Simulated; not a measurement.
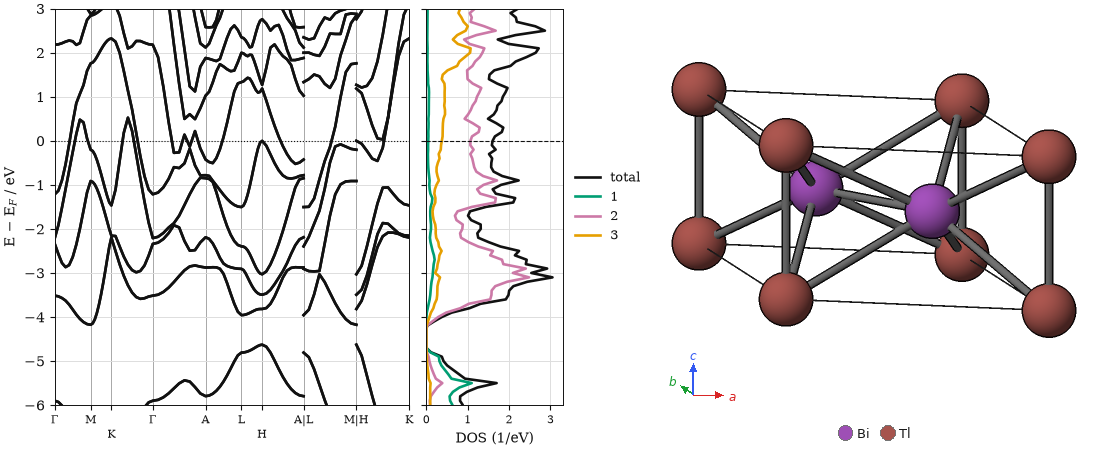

Band structure and density of states, beside the structure. Energies are counted from the Fermi level. The partial curves are projected on Löwdin-orthogonalised atomic shells.

Structure: TlBi$_{2}$, space group P6/mmm, 3 atoms in the cell, TlBi2 type.

Level of theory: DFT PBE, spin-orbit coupling, plane waves, PAW, 8×8×10 k mesh, 420 eV cutoff, Gaussian smearing of 0.05 eV.

### The numbered curves are projections. Which is which? The candidates: Bi 6p, Tl 6p, Tl 6s.

1 is Tl 6s; 2 is Bi 6p; 3 is Tl 6p.

### Is there a gap at the Fermi level?

A metal: 6 spinor bands cross the Fermi level along this path (the two partners of a degenerate pair count as two).

Timing: the run behind this (3 atoms in its input, 3 SCF iterations) took 1.9 min of wall time on 4 threads of Arm Neoverse V2, with a peak memory of 1.7 GiB. The host was shared with other jobs. The program was a development build.
